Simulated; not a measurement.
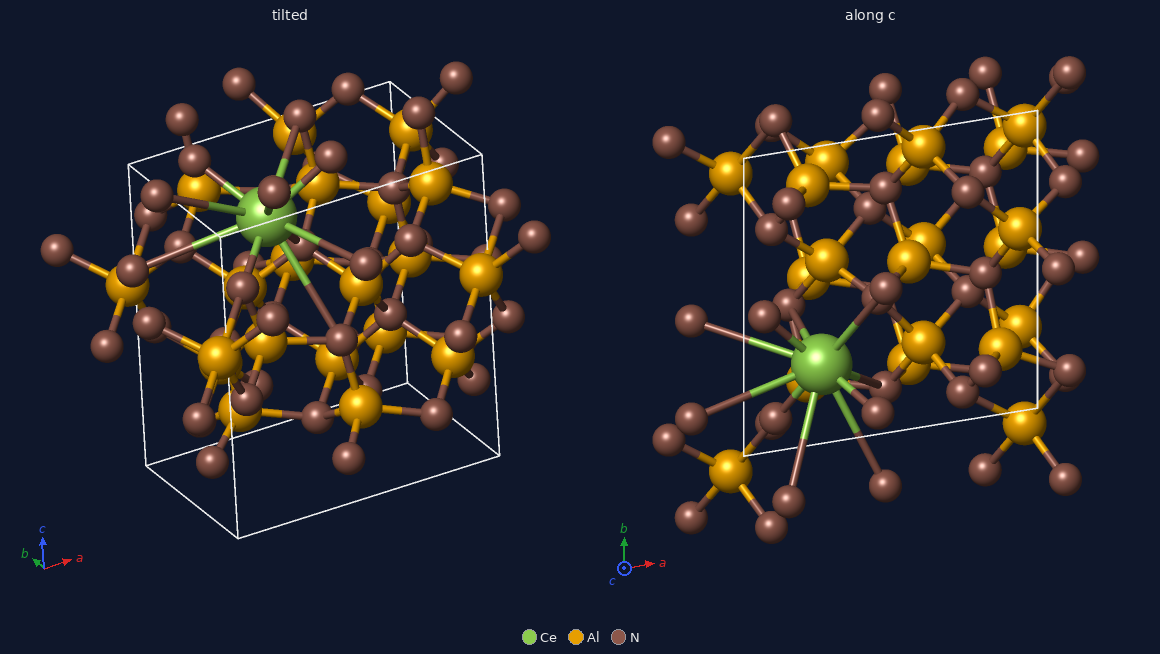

This ball-and-stick model is shown slightly off an axis and along the c axis. The edges of the simulation cell are marked. Some neighbours outside the box are added. Cell: a = 7.387 Å, b = 7.387 Å, c = 7.387 Å, α = 78.93°, β = 78.93°, γ = 78.93°.

- Its composition is CeAl17N18.
- It belongs to space group R3m (No. 160) and has a rhombohedral (trigonal R) lattice.
- It has 36 atoms to the cell (1 Ce, 17 Al, 18 N).

The model was built from a structure listed in the Materials Project, repeated into a supercell with a point defect put in. The atoms were relaxed in a fixed cell with DFT PBE+U, scalar-relativistic, plane waves, PAW.

Timing: the PBE+U relaxation behind this (36 atoms in its input) took 42 s (wall time) on 8 threads of Arm Neoverse V1, with a peak memory of 1.2 GiB. The host was shared with other jobs. The program was a development build.
